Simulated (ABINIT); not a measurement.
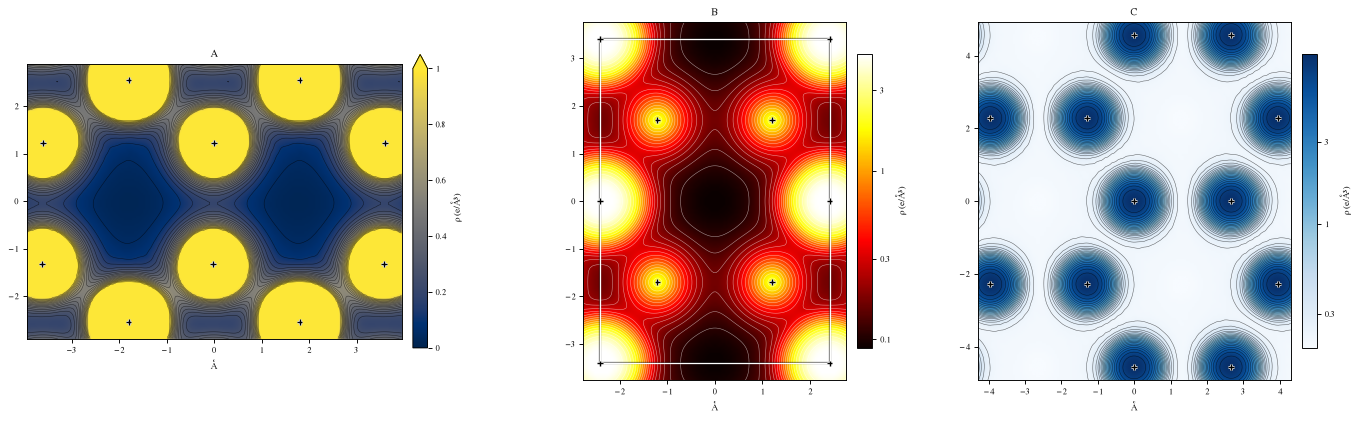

The valence charge density (pseudo) of 3 systems, each on a plane through atoms (crosses mark nuclei in the plane).

The calculation used Kohn-Sham DFT of a periodic cell, PBE, JTH PAW PBE v2.0 in ABINIT.

System 1: ZrO$_{2}$, the (011̄) plane of the conventional cell. Space group P1; a cell that goes back to a database of computed crystals (as listed there, or changed since), not necessarily the ambient phase; not relaxed (largest force 0.5 eV/Å); computed pressure about 4 GPa in this cell.

System 2: Ti, the (001) plane of the standardised cell. Space group P1; a cell that goes back to a database of computed crystals (as listed there, or changed since), not necessarily the ambient phase.

```
CELL_PARAMETERS angstrom
6.85106 3.95546 0.00000
-2.28369 3.95546 0.00000
0.00000 0.00000 2.82624
ATOMIC_POSITIONS crystal
Ti 0.33369 0.00000 0.50436
Ti 0.83369 0.50000 0.50436
Ti 0.17010 0.50119 0.48012
Ti 0.67010 0.00119 0.48012
Ti 0.00333 0.00201 0.00325
Ti 0.50333 0.50201 0.00325
```

System 3: ZrH$_{2}$, the (101) plane of the conventional cell. Space group Fm-3m; a cell that goes back to a database of computed crystals (as listed there, or changed since), not necessarily the ambient phase.

```xyz
12
Lattice="4.8185 0.0000 0.0000 0.0000 4.8185 0.0000 0.0000 0.0000 4.8185" Properties=species:S:1:pos:R:3 pbc="T T T"
Zr    0.0000    0.0000    0.0000
Zr    2.4092    2.4092    0.0000
Zr    2.4092    0.0000    2.4092
Zr    0.0000    2.4092    2.4092
H     1.2046    1.2046    1.2046
H     3.6138    3.6138    1.2046
H     3.6138    1.2046    3.6138
H     1.2046    3.6138    3.6138
H     3.6138    1.2046    1.2046
H     1.2046    3.6138    1.2046
H     1.2046    1.2046    3.6138
H     3.6138    3.6138    3.6138
```

### Match each panel to its system.

Panel A is system 1, ZrO$_{2}$: the plane holds Zr and O. Zr–O (2.16 Å): ρ at the midpoint is about 0.58 e/Å³. Panel B is system 3, ZrH$_{2}$: the plane holds Zr and H. Zr–H (2.09 Å): ρ is about 0.48 e/Å³ halfway. Panel C is system 2, Ti: the plane holds Ti. Ti–Ti (2.62 Å): ρ is about 0.22 e/Å³ halfway.

Cost: 3 timed runs behind this (PBE single point; inputs of 3 atoms) took 15 s to 4.1 min of wall time each, on one thread of Arm Neoverse V1 or Arm Neoverse V2. Launch command: `abinit run.abi > log 2>&1`. The hosts were shared, so the times are rough.
